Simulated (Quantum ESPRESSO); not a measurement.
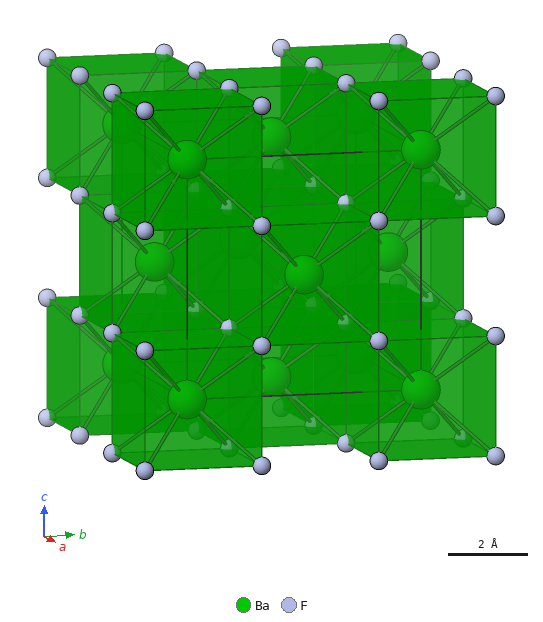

Fig. 1: The input geometry (polyhedral view of the cell 4 times as large as that of the calculation, set on its symmetry axes, seen slightly off an axis; polyhedra are completed across the faces of the cell). An atom can appear more than once, as a periodic image.

# Electronic-structure run of BaF₂ (part 1 of 2)

BaF₂ (Fm-3m, 3 atoms in the cell), computed with Kohn-Sham DFT of a periodic cell, PBE, PseudoDojo 0.4.1 SR PBE standard, no spin polarisation (Quantum ESPRESSO 7.5).

The structure derives from an entry of the Crystallography Open Database.

**Log**
```
This program is part of the open-source Quantum ESPRESSO suite
     for quantum simulation of materials; please cite
         "P. Giannozzi et al., J. Phys.:Condens. Matter 21 395502 (2009);
         "P. Giannozzi et al., J. Phys.:Condens. Matter 29 465901 (2017);
         "P. Giannozzi et al., J. Chem. Phys. 152 154105 (2020);
          URL
     in publications or presentations arising from this work. More details at

     Message from routine setup:
     using ibrav=0 with symmetry is DISCOURAGED, use correct ibrav instead

     G-vector sticks info
     --------------------
     sticks:   dense  smooth     PW     G-vecs:    dense   smooth      PW
     Sum        1585    1585    451                41703    41703    6423

     Using Slab Decomposition

     bravais-lattice index     =            0
     lattice parameter (alat)  =       8.2848  a.u.
     unit-cell volume          =     402.0987 (a.u.)^3
     number of atoms/cell      =            3
     number of atomic types    =            2
     number of electrons       =        24.00
     number of Kohn-Sham states=           19
     kinetic-energy cutoff     =      84.0000  Ry
     charge density cutoff     =     336.0000  Ry
     scf convergence threshold =      6.0E-10
     mixing beta               =       0.5000
     number of iterations used =            8  plain     mixing
     Exchange-correlation= PBE
                           (   1   4   3   4   0   0   0)

     celldm(1)=   8.284810  celldm(2)=   0.000000  celldm(3)=   0.000000
     celldm(4)=   0.000000  celldm(5)=   0.000000  celldm(6)=   0.000000

     crystal axes: (cart. coord. in units of alat)
               a(1) = (   0.000000   0.707107   0.707107 )
               a(2) = (   0.707107   0.000000   0.707107 )
               a(3) = (   0.707107   0.707107   0.000000 )

     reciprocal axes: (cart. coord. in units 2 pi/alat)
               b(1) = ( -0.707107  0.707107  0.707107 )
               b(2) = (  0.707107 -0.707107  0.707107 )
               b(3) = (  0.707107  0.707107 -0.707107 )

     PseudoPot. # 1 for Ba read from file:
     Ba.upf
     Pseudo is Norm-conserving + core correction, Zval = 10.0
     Generated using ONCVPSP code by D. R. Hamann
     Using radial grid of 1958 points,  6 beta functions with:
                l(1) =   0
                l(2) =   0
                l(3) =   1
                l(4) =   1
                l(5) =   2
                l(6) =   2

     PseudoPot. # 2 for F  read from file:
     F.upf
     Pseudo is Norm-conserving + core correction, Zval =  7.0
     Generated using ONCVPSP code by D. R. Hamann
     Using radial grid of  832 points,  5 beta functions with:
                l(1) =   0
                l(2) =   0
                l(3) =   1
                l(4) =   1
                l(5) =   2

     atomic species   valence    mass     pseudopotential
     Ba               10.00   137.32700     Ba( 1.00)
     F                 7.00    18.99840     F ( 1.00)

     48 Sym. Ops., with inversion, found

   Cartesian axes

     site n.     atom                  positions (alat units)
         1        Ba     tau(   1) = (   0.0000000   0.0000000   0.0000000  )
         2        F      tau(   2) = (   1.0606602   1.0606602   1.0606602  )
         3        F      tau(   3) = (   0.3535534   0.3535534   0.3535534  )

     number of k points=    29  Fermi-Dirac smearing, width (Ry)=  0.0037
                       cart. coord. in units 2pi/alat
        k(    1) = (   0.0000000   0.0000000   0.0000000), wk =   0.0039062
        k(    2) = (   0.0883883   0.0883883  -0.0883883), wk =   0.0312500
        k(    3) = (   0.1767767   0.1767767  -0.1767767), wk =   0.0312500
        k(    4) = (   0.2651650   0.2651650  -0.2651650), wk =   0.0312500
        k(    5) = (  -0.3535534  -0.3535534   0.3535534), wk =   0.0156250
        k(    6) = (   0.1767767   0.0000000   0.0000000), wk =   0.0234375
        k(    7) = (   0.2651650   0.0883883  -0.0883883), wk =   0.0937500
        k(    8) = (   0.3535534   0.1767767  -0.1767767), wk =   0.0937500
        k(    9) = (  -0.2651650  -0.4419417   0.4419417), wk =   0.0937500
        k(   10) = (  -0.1767767  -0.3535534   0.3535534), wk =   0.0937500
        k(   11) = (  -0.0883883  -0.2651650   0.2651650), wk =   0.0937500
        k(   12) = (   0.0000000  -0.1767767   0.1767767), wk =   0.0468750
        k(   13) = (   0.3535534   0.0000000   0.0000000), wk =   0.0234375
        k(   14) = (   0.4419417   0.0883883  -0.0883883), wk =   0.0937500
        k(   15) = (  -0.1767767  -0.5303301   0.5303301), wk =   0.0937500
        k(   16) = (  -0.0883883  -0.4419417   0.4419417), wk =   0.0937500
        k(   17) = (   0.0000000  -0.3535534   0.3535534), wk =   0.0468750
        k(   18) = (   0.5303301  -0.0000000   0.0000000), wk =   0.0234375
        k(   19) = (  -0.0883883  -0.6187184   0.6187184), wk =   0.0937500
        k(   20) = (   0.0000000  -0.5303301   0.5303301), wk =   0.0468750
        k(   21) = (  -0.7071068   0.0000000   0.0000000), wk =   0.0117188
        k(   22) = (   0.3535534   0.1767767   0.0000000), wk =   0.0937500
        k(   23) = (  -0.2651650  -0.4419417   0.6187184), wk =   0.1875000
        k(   24) = (  -0.1767767  -0.3535534   0.5303301), wk =   0.0937500
        k(   25) = (  -0.1767767  -0.5303301   0.7071068), wk =   0.0937500
        k(   26) = (  -0.0883883  -0.4419417   0.6187184), wk =   0.1875000
        k(   27) = (   0.0000000  -0.3535534   0.5303301), wk =   0.0937500
        k(   28) = (  -0.7071068   0.1767767  -0.0000000), wk =   0.0468750
        k(   29) = (  -0.7071068   0.3535534   0.0000000), wk =   0.0234375

     Dense  grid:    41703 G-vectors     FFT dimensions: (  50,  50,  50)

     Initial potential from superposition of free atoms

     starting charge      23.9834, renormalised to      24.0000
     Starting wfcs are   13 randomized atomic wfcs +    6 random wfcs

     Self-consistent Calculation

     iteration #  1     ecut=    84.00 Ry     beta= 0.50
     Davidson diagonalization with overlap
     ethr =  1.00E-02,  avg # of iterations =  6.3

     total energy              =    -155.18316589 Ry
     estimated scf accuracy    <       0.41680800 Ry

     iteration #  2     ecut=    84.00 Ry     beta= 0.50
     Davidson diagonalization with overlap
     ethr =  1.74E-03,  avg # of iterations =  2.1

     total energy              =    -155.29798967 Ry
     estimated scf accuracy    <       0.08844448 Ry

     iteration #  3     ecut=    84.00 Ry     beta= 0.50
     Davidson diagonalization with overlap
     ethr =  3.69E-04,  avg # of iterations =  2.1

     total energy              =    -155.31443145 Ry
     estimated scf accuracy    <       0.00613575 Ry

     iteration #  4     ecut=    84.00 Ry     beta= 0.50
     Davidson diagonalization with overlap
     ethr =  2.56E-05,  avg # of iterations =  3.1

     total energy              =    -155.31490254 Ry
     estimated scf accuracy    <       0.00010126 Ry

     iteration #  5     ecut=    84.00 Ry     beta= 0.50
     Davidson diagonalization with overlap
     ethr =  4.22E-07,  avg # of iterations =  3.3

     total energy              =    -155.31489986 Ry
     estimated scf accuracy    <       0.00002927 Ry

     iteration #  6     ecut=    84.00 Ry     beta= 0.50
     Davidson diagonalization with overlap
     ethr =  1.22E-07,  avg # of iterations =  2.0

     total energy              =    -155.31489970 Ry
     estimated scf accuracy    <       0.00001759 Ry

     iteration #  7     ecut=    84.00 Ry     beta= 0.50
     Davidson diagonalization with overlap
     ethr =  7.33E-08,  avg # of iterations =  2.0

     total energy              =    -155.31490209 Ry
     estimated scf accuracy    <       0.00000025 Ry

     iteration #  8     ecut=    84.00 Ry     beta= 0.50
     Davidson diagonalization with overlap
     ethr =  1.02E-09,  avg # of iterations =  2.0

     total energy              =    -155.31490213 Ry
     estimated scf accuracy    <          7.2E-09 Ry

     iteration #  9     ecut=    84.00 Ry     beta= 0.50
     Davidson diagonalization with overlap
     ethr =  2.99E-11,  avg # of iterations =  2.0

     total energy              =    -155.31490213 Ry
     estimated scf accuracy    <          7.5E-09 Ry

     iteration # 10     ecut=    84.00 Ry     beta= 0.50
     Davidson diagonalization with overlap
     ethr =  2.99E-11,  avg # of iterations =  2.0

     End of self-consistent calculation

          k = 0.0000 0.0000 0.0000 (  5209 PWs)   bands (ev):

   -19.8442 -15.6552 -15.6041  -4.6691  -4.6691  -4.6691   1.7343   1.7343
     1.7343   3.1266   3.1266   3.1266  10.0240  12.4520  12.4520  14.6359
    14.6359  14.6359  18.4663

          k = 0.0884 0.0884-0.0884 (  5179 PWs)   bands (ev):

   -19.8153 -15.6704 -15.6406  -4.6973  -4.6934  -4.6934   1.7997   1.7997
     1.8956   3.0197   3.1058   3.1058  10.3746  12.4402  12.4402  14.4484
    14.6502  14.6502  17.8384

          k = 0.1768 0.1768-0.1768 (  5219 PWs)   bands (ev):

   -19.7429 -15.7488 -15.6895  -4.7585  -4.7504  -4.7504   1.9505   1.9505
     2.2864   2.8010   3.0648   3.0648  11.1810  12.4268  12.4268  14.0312
    14.7026  14.7026  16.8769

          k = 0.2652 0.2652-0.2652 (  5237 PWs)   bands (ev):

   -19.6667 -15.8514 -15.7185  -4.8112  -4.8053  -4.8053   2.0863   2.0863
     2.6089   2.6990   3.0423   3.0423  11.9387  12.4320  12.4320  13.4714
    14.7885  14.7885  16.7434

          k =-0.3536-0.3536 0.3536 (  5210 PWs)   bands (ev):

   -19.6338 -15.8958 -15.7300  -4.8308  -4.8275  -4.8275   2.1360   2.1360
     2.5560   2.8558   3.0407   3.0407  12.3664  12.4389  12.4389  12.9934
    14.8381  14.8381  17.1650

          k = 0.1768 0.0000 0.0000 (  5197 PWs)   bands (ev):

   -19.8056 -15.6733 -15.6548  -4.7305  -4.7305  -4.6482   1.8475   1.8475
     1.9057   2.8793   3.1486   3.1486  10.4872  12.2701  12.6141  14.2954
    14.6956  14.6956  18.5174

          k = 0.2652 0.0884-0.0884 (  5209 PWs)   bands (ev):

   -19.7474 -15.7306 -15.6996  -4.7968  -4.7959  -4.6579   1.9801   1.9917
     2.2116   2.6471   3.1218   3.1436  11.0743  12.2224  12.7233  13.9088
    14.7581  14.7728  17.4992

          k = 0.3536 0.1768-0.1768 (  5224 PWs)   bands (ev):

   -19.6717 -15.8274 -15.7338  -4.8514  -4.8501  -4.7141   2.1389   2.1410
     2.4741   2.6121   3.0714   3.1039  11.5045  12.4798  12.7095  13.5828
    14.8656  14.8869  16.8859

          k =-0.2652-0.4419 0.4419 (  5228 PWs)   bands (ev):

   -19.6234 -15.8880 -15.7554  -4.8666  -4.8633  -4.7816   2.2208   2.2216
     2.4206   2.8584   3.0394   3.0774  11.7027  12.5387  12.5938  13.5357
    14.8761  15.0243  17.0924

          k =-0.1768-0.3536 0.3536 (  5235 PWs)   bands (ev):

   -19.6345 -15.8720 -15.7528  -4.8377  -4.8287  -4.8240   2.1989   2.2068
     2.4595   2.7977   2.9715   3.1356  11.7549  12.4357  12.5580  13.5898
    14.7752  15.1025  16.9999

          k =-0.0884-0.2652 0.2652 (  5235 PWs)   bands (ev):

   -19.6973 -15.7900 -15.7274  -4.8195  -4.7778  -4.7650   2.0622   2.1016
     2.4749   2.6085   2.9642   3.1763  11.5004  12.3195  12.5820  13.7642
    14.6742  14.9760  16.9897

          k = 0.0000-0.1768 0.1768 (  5194 PWs)   bands (ev):

   -19.7717 -15.6949 -15.6931  -4.7671  -4.7178  -4.7082   1.8887   1.9372
     2.1038   2.8299   3.0280   3.1713  10.8634  12.3174  12.5395  14.1456
    14.6358  14.7771  17.5544

          k = 0.3536 0.0000 0.0000 (  5201 PWs)   bands (ev):

   -19.7084 -15.7809 -15.7164  -4.8724  -4.8724  -4.5942   2.1437   2.1437
     2.3487   2.3500   3.1700   3.1700  11.1097  12.4617  13.0616  13.4731
    14.8663  14.8663  18.5182

          k = 0.4419 0.0884-0.0884 (  5224 PWs)   bands (ev):

   -19.6465 -15.8519 -15.7512  -4.9346  -4.9340  -4.6004   2.1354   2.3171
     2.3396   2.6524   3.1282   3.1311  11.0245  13.0107  13.1955  13.2578
    14.9770  15.1117  17.6692

          k =-0.1768-0.5303 0.5303 (  5228 PWs)   bands (ev):
```

Run time: the PBE band structure behind this (3 atoms in its input) took 2 min of wall time on one thread of Arm Neoverse V2. The host was shared with other jobs.
